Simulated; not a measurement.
System: Ba₂HfO₄, space group I4/mmm (No. 139).

The given structure:
```yaml
crystal:
  lattice:
    - [-2.09867, 2.09867, 6.76476]
    - [2.09867, -2.09867, 6.76476]
    - [2.09867, 2.09867, -6.76476]
  atoms:
    - { symbol: Ba, position: [0.35243, 0.35243, 0.00000] }
    - { symbol: Ba, position: [0.64757, 0.64757, 0.00000] }
    - { symbol: Hf, position: [0.00000, 0.00000, 0.00000] }
    - { symbol: O, position: [0.50000, 0.00000, 0.50000] }
    - { symbol: O, position: [0.00000, 0.50000, 0.50000] }
    - { symbol: O, position: [0.15666, 0.15666, 0.00000] }
    - { symbol: O, position: [0.84334, 0.84334, 0.00000] }
```

Input of one of the runs behind the figure:
```
crystal:
  lattice:
    - [-2.0986657169, 2.0986657169, 6.7647576856]
    - [2.0986657169, -2.0986657169, 6.7647576856]
    - [2.0986657169, 2.0986657169, -6.7647576856]
  atoms:
    - { symbol: Ba, position: [0.3524299496, 0.3524299496, 0.0] }
    - { symbol: Ba, position: [0.6475700504, 0.6475700504, 0.0] }
    - { symbol: Hf, position: [0.0, 0.0, 0.0] }
    - { symbol: O, position: [0.5, 0.0, 0.5] }
    - { symbol: O, position: [0.0, 0.5, 0.5] }
    - { symbol: O, position: [0.1566570821, 0.1566570821, 0.0] }
    - { symbol: O, position: [0.8433429179, 0.8433429179, 0.0] }
basis:
  ecutwfc: 420
kpoints:
  mp_grid: { grid: [8, 8, 8] }
hamiltonian:
  xc: pbe
scf:
  occupations: { method: gaussian, width: 0.02 }
output:
  forces: true
  stress: true
  eigenvalues: true
relax:
  adjacent_minimum: "off"
  f_tol: 0.01
  max_steps: 80
  cell: { stress_tol: 0.05 }
```

Run as:
```bash
dft run input.yaml --threads 1 --pin off --max-ram 2560MiB --backend cpu --events-out ev --progress --plain --runs-dir out
```

Calculation: third-order Birch-Murnaghan fit to density functional energies at scaled volumes of the given relaxed cell, shape and atoms relaxed at each volume (as far as symmetry leaves them free); energies count from the fitted minimum; plane waves with PAW datasets, Γ-centred k mesh. Level: PBE, no spin polarisation.

- wave cutoff: 420 eV
- k mesh: 8×8×8
- occupations: Gaussian
- smearing width: 0.02 eV

Describe the result: the energy above the minimum and pressure against volume. The volume takes the values 14.982, 15.493, 16.004, 16.515, 17.026, 17.536, 18.047, 18.728 Å³/atom.

A third-order Birch–Murnaghan fit gives V0 = 17.03 Å³/atom, B0 = 107 GPa and B′ = 5.2. The energy above the minimum is 107.3 meV/atom at volume 14.982 Å³/atom and 46.6 meV/atom at 18.728 Å³/atom; the lowest computed point is at volume 17.026 Å³/atom (−0.1 meV/atom), and no other minimum shows. The pressure falls from 19.05 GPa at volume 14.982 Å³/atom to −7.76 GPa at 18.728 Å³/atom, and changes sign near 17.03 Å³/atom.

```json
{"volume (Å³/atom)": "14.982", "energy above the minimum (meV/atom)": "107.3", "pressure (GPa)": "19.05"}
{"volume (Å³/atom)": "15.493", "energy above the minimum (meV/atom)": "56.5", "pressure (GPa)": "12.99"}
{"volume (Å³/atom)": "16.004", "energy above the minimum (meV/atom)": "23.5", "pressure (GPa)": "7.87"}
{"volume (Å³/atom)": "16.515", "energy above the minimum (meV/atom)": "5.4", "pressure (GPa)": "3.58"}
{"volume (Å³/atom)": "17.026", "energy above the minimum (meV/atom)": "-0.1", "pressure (GPa)": "0.01"}
{"volume (Å³/atom)": "17.536", "energy above the minimum (meV/atom)": "4.8", "pressure (GPa)": "-2.98"}
{"volume (Å³/atom)": "18.047", "energy above the minimum (meV/atom)": "18.3", "pressure (GPa)": "-5.40"}
{"volume (Å³/atom)": "18.728", "energy above the minimum (meV/atom)": "46.6", "pressure (GPa)": "-7.76"}
```

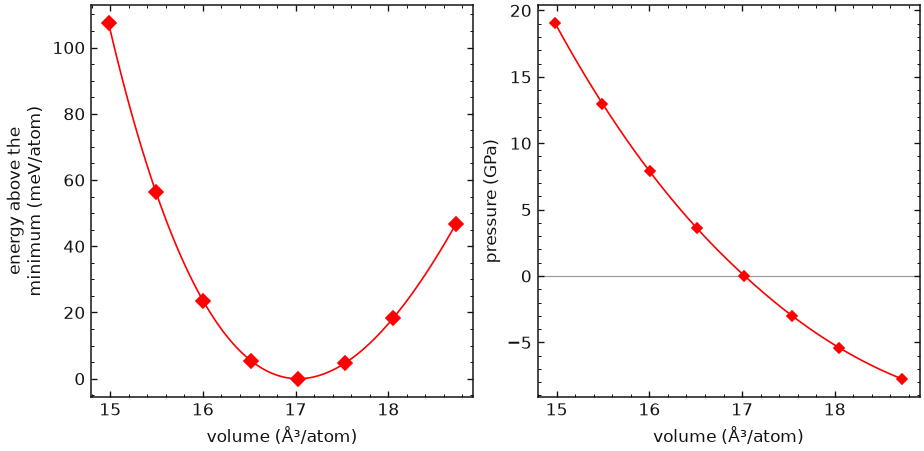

Wall-clock times with 7 atoms in the input, where recorded: PBE cell relaxation, 26 s; PBE fixed-volume relaxation (7 runs), 65 to 97 s each. They ran on one thread of Intel Xeon Platinum 8488C (Sapphire Rapids). This isn't a like-for-like benchmark. The hosts were shared with other jobs. The program was a development build.
